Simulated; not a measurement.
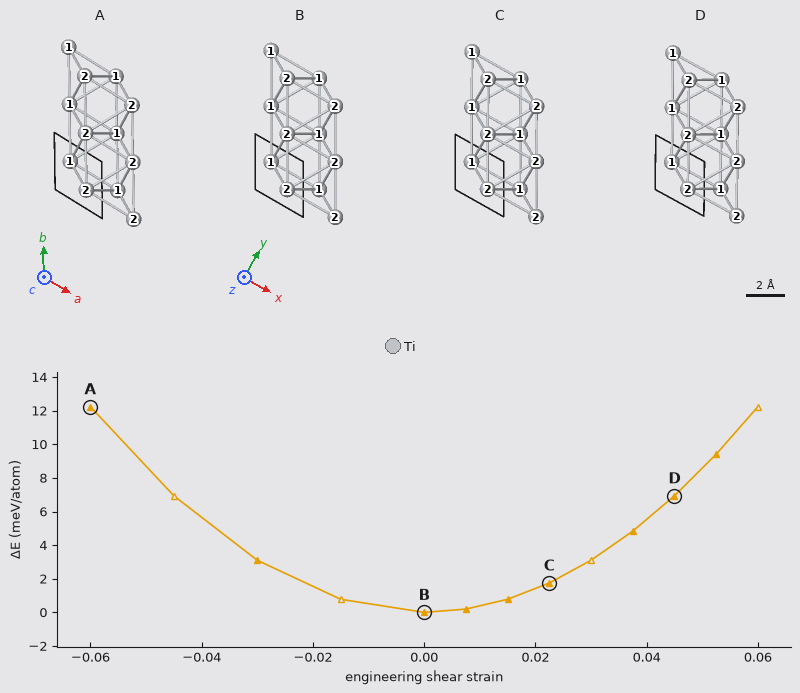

A scan of solid Ti (P6_3/mmc): the cell is strained in shear in the xy plane, with the atoms kept at their fractional coordinates. x, y and z are the Cartesian axes of the input. The lettered frames are marked on the plot. Hollow markers are points alike by symmetry, not computed again. A ball-and-stick model of the cell of the calculation, repeated 2 × 3 × 2 with one cell outlined, seen along the c axis.

Level of theory: DFT PBE, scalar-relativistic, plane waves, PAW. Set-up: plane-wave cutoff 420 eV; k-point mesh 18 × 18 × 10; occupations gaussian; smearing width 0.15 eV; no spin polarisation. Energies (free energies at the smearing named) are counted from the cell as listed in its source, which wasn't relaxed.

**Describe the profile.**

The lowest computed point lies at the strain 0.00 (0.0 meV/atom). The end points stand at 12.2 meV/atom (−0.06) and 12.2 meV/atom (0.06). The unrelaxed reference is under a pressure of −1.6 GPa. The distortion takes the space group from P6_3/mmc to P2_1/m. At the strain −0.06 the cell of the drawing goes a 2.950 → 2.951 Å, b 2.950 → 3.027 Å, γ 120.0° → 122.6°.

Run times: 9 of the runs behind this (PBE single point; inputs of 2 atoms) needed 7.7 to 25 s of wall time each (median 18 s), on one thread of Intel Xeon Platinum 8488C (Sapphire Rapids). The hosts were shared with other jobs. The program was a development build.
